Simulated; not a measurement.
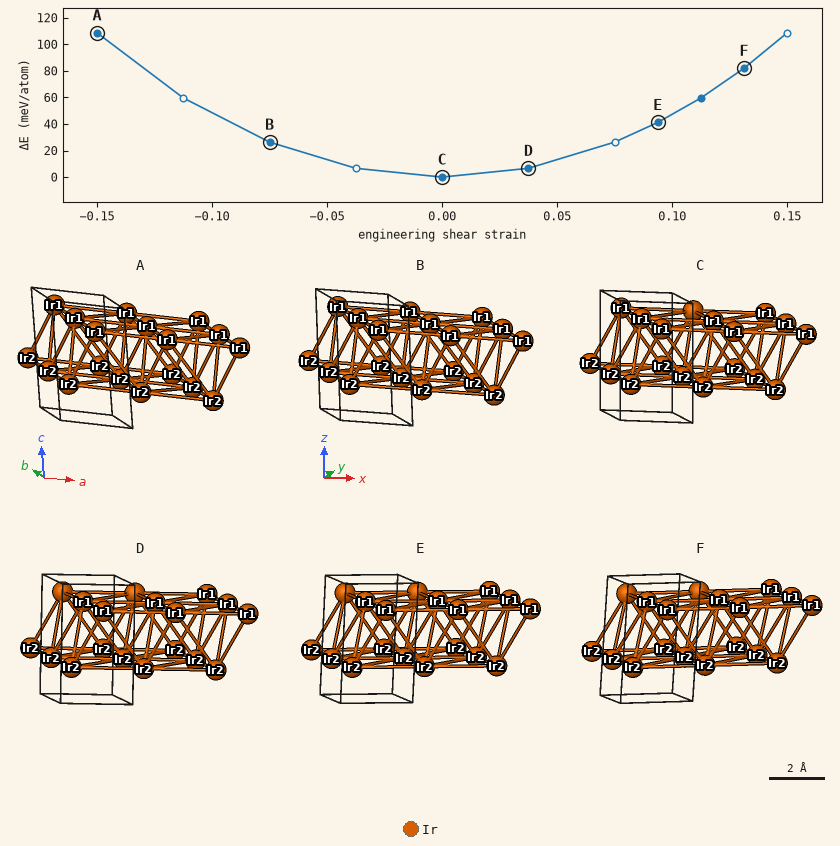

A scan of solid Ir (P6_3/mmc): the cell is strained in shear in the xz plane, with the atoms kept at their fractional coordinates. x, y and z are the Cartesian axes of the input. The lettered frames are marked on the plot. Hollow markers are points alike by symmetry, not computed again. Style: ball-and-stick. Shown: the cell of the calculation, repeated 3 × 3 × 1 with one cell outlined, slightly off an axis.

All numbers below come from an electronic-structure code, DFT PBEsol, scalar-relativistic, plane waves, PAW. (plane-wave cutoff 420 eV; k-point mesh 24 × 24 × 14; occupations gaussian; smearing width 0.15 eV; no spin polarisation). Energies (free energies at the smearing named) are counted from the relaxed crystal.

**Read off the main features of the energy profile.**

Of the computed points the lowest is at the strain 0.00, 0.0 meV/atom. At the ends of the scan the energy is 108.7 meV/atom (−0.15) and 108.7 meV/atom (0.15). The distortion takes the space group from P6_3/mmc to C2/c. At the strain −0.15 the cell of the drawing goes a 2.719 → 2.727 Å, b 2.719 → 2.721 Å, c 4.408 → 4.420 Å, α 90.0° → 85.7°, β 90.0° → 98.6°, γ 120.0° → 120.1°.

The computed points:

```tsv
engineering shear strain	ΔE (meV/atom)
−0.1500	108.7
−0.1125	59.6
−0.0750	26.3
−0.0375	6.6
0.0000	0.0
0.0375	6.6
0.0750	26.3
0.0937	41.1
0.1125	59.6
0.1312	81.9
0.1500	108.7
```

Points that are alike by symmetry were computed once.

Cost: 7 of the runs behind this (PBEsol single point; inputs of 2 atoms) took 12 to 51 s of wall time each (median 39 s), on one thread of Intel Xeon Platinum 8488C (Sapphire Rapids). Launch command: `dft run input.yaml --threads 1 --pin off --max-ram 2560MiB --backend cpu --events-out ev --progress --plain --runs-dir out`. The hosts were shared, so the times are rough. The program was a development build.
